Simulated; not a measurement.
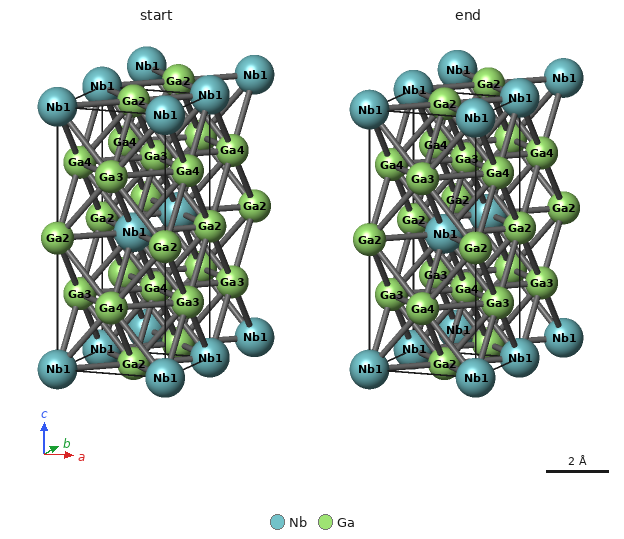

The structure of a crystal of NbGa₃ (set up in I4/mmm) before (left) and after (right) a relaxation, at one scale.

Style: ball-and-stick. Shown: the conventional cell (2 times the calculation's cell), repeated 1 × 2 × 1 with one cell outlined, slightly off an axis. Lengths and directions refer to the drawn axes.

Computed with DFT LDA, scalar-relativistic, plane waves, PAW. Set-up: plane-wave cutoff 420 eV; k-point mesh 16 × 16 × 16; occupations gaussian; smearing width 0.1 eV; no spin polarisation; cell and atoms relaxed; force threshold 0.005 eV/Å; at most 80 steps.

Question: Describe what moved and what it gained.

Answer: The run was cut off at its time limit before the relaxation converged, so the last structure is only a point on the way. The energy falls by 11.3 meV per atom in 3 geometry steps. All forces vanish by symmetry, so only the cell relaxes. The pressure goes from −5.45 to −0.02 GPa. The atoms keep their places relative to the cell (all moves are under 0.005 Å). The volume changes by −4.0 %, with a = b 3.793 → 3.737 Å (−1.5 %), c 8.705 → 8.611 Å (−1.1 %). Among the contacts that change: Nb1–Ga2 2.682 → 2.643 Å, Ga3–Ga4 2.682 → 2.643 Å, Ga2–Ga3 2.887 → 2.851 Å, Nb1–Ga3 2.887 → 2.851 Å. The space group stays I4/mmm (No. 139). The run took about 2.4 core-minutes on a shared host.
